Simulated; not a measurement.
Input file:

```
crystal:
  lattice:
    - [0.0, 1.9276824888, 1.9276824888]
    - [1.9276824888, 0.0, 1.9276824888]
    - [1.9276824888, 1.9276824888, 0.0]
  atoms:
    - { symbol: Ru, position: [0.0, 0.0, 0.0] }
hamiltonian:
  xc: pbe
  pseudopotentials: { kind: paw }
kpoints:
  mp_grid: { grid: [12, 12, 12] }
scf:
  occupations: { method: fermi_dirac, width: 0.05 }
output:
  forces: true
  stress: true
  eigenvalues: true
  write_density: true
  write_potential: true
  elf: true
  volumetric_format: npy
```

Command:

```sh
dft run input.yaml --threads 1 --pin off --max-ram 2560MiB --backend cpu --events-out ev --progress --plain --runs-dir out
```

Below, planes, directions and counts refer to the conventional cell (a = 3.86 Å, b = 3.86 Å, c = 3.86 Å, α = 90.00°, β = 90.00°, γ = 90.00°).

Space group Fm-3m; computed pressure about −10 GPa in this cell.

Method: Kohn-Sham DFT of a periodic cell, PBE, built-in PAW.

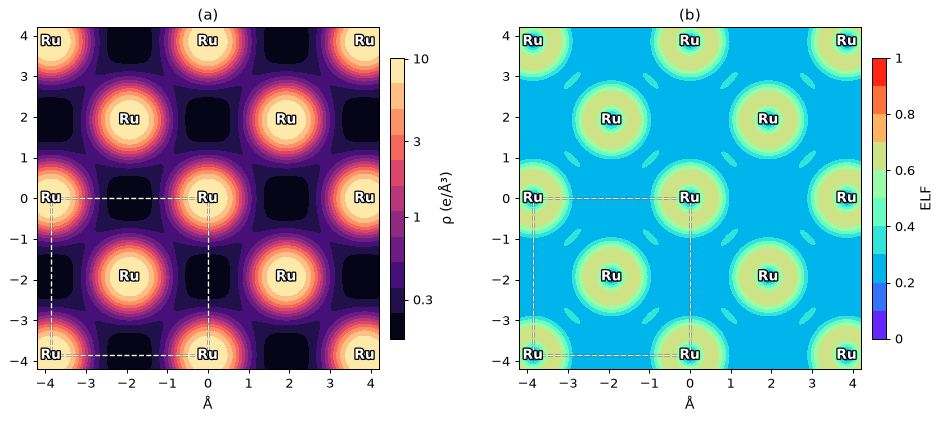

Ru. (a) valence pseudo-density; (b) electron localisation function on the (100) plane of the conventional cell.

**Describe what can be read from this map.**

The plane passes through Ru nuclei.
Ru–Ru (2.73 Å): ρ is about 0.36 e/Å³ halfway; the ELF is about 0.30 at the midpoint.
Between the atoms the lowest density in this plane is 0.17 e/Å³.
The features right at Ru lie inside the PAW spheres, where the map follows smoothed inner orbitals and isn't to be read closely.

The PBE single point behind this needed 1.1 s of wall time on one thread of Arm Neoverse V2. The host was shared, so the time is rough. The program was a development build.
